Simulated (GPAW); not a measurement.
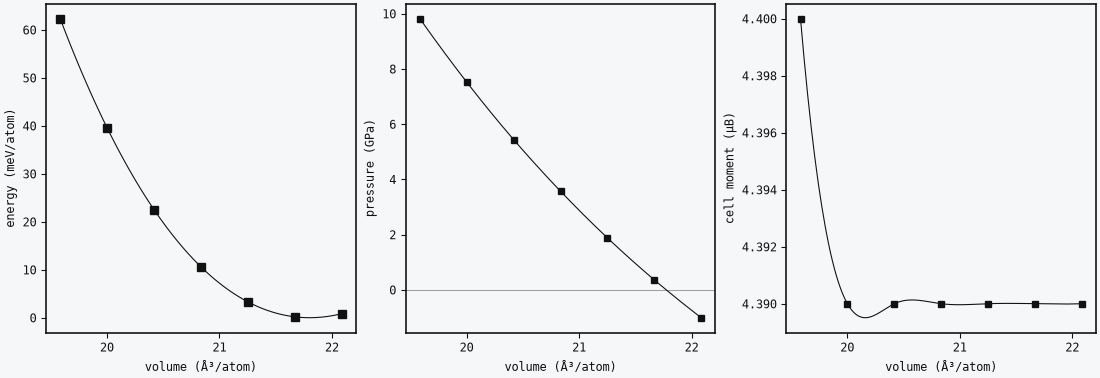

Plotted: energy, pressure and cell moment against volume for DyS, space group Fm-3m (No. 225).

Cell as given: a = 3.891 Å, b = 3.891 Å, c = 3.891 Å, α = 60.00°, β = 60.00°, γ = 60.00°; 2 atoms.

How it was computed, with GPAW 26.7.0: PAW DFT in plane waves, on a grid or in atomic orbitals, collinear spins; energies at scaled volumes of the given cell, shape and fractions fixed, counted from the fit's minimum, third-order Birch-Murnaghan fit. Level: PBE, collinear spin.

| setting | value |
| --- | --- |
| k mesh | 8×8×8 |
| occupations | Fermi–Dirac |
| smearing width | 0.05 eV |
| potentials | GPAW PAW data sets (gpaw data 1.2.1) |
| wave cutoff | 800 eV |
| program settings | basis pw |

Give the values behind the plot as a table.

```csv
volume (Å³/atom),energy (meV/atom),pressure (GPa),cell moment (μB)
19.58,62.33,9.82,4.40
20.00,39.61,7.52,4.39
20.42,22.54,5.44,4.39
20.83,10.62,3.57,4.39
21.25,3.32,1.88,4.39
21.67,0.19,0.36,4.39
22.08,0.82,-1.01,4.39
```

Caveats: compensation charges of f shells cut short; may lie on a higher state.

Time and hardware: the PBE equation of state behind this (2 atoms in its input) took 11 min of wall time on one thread of Arm Neoverse V2. The host was shared with other jobs, which can slow a run.
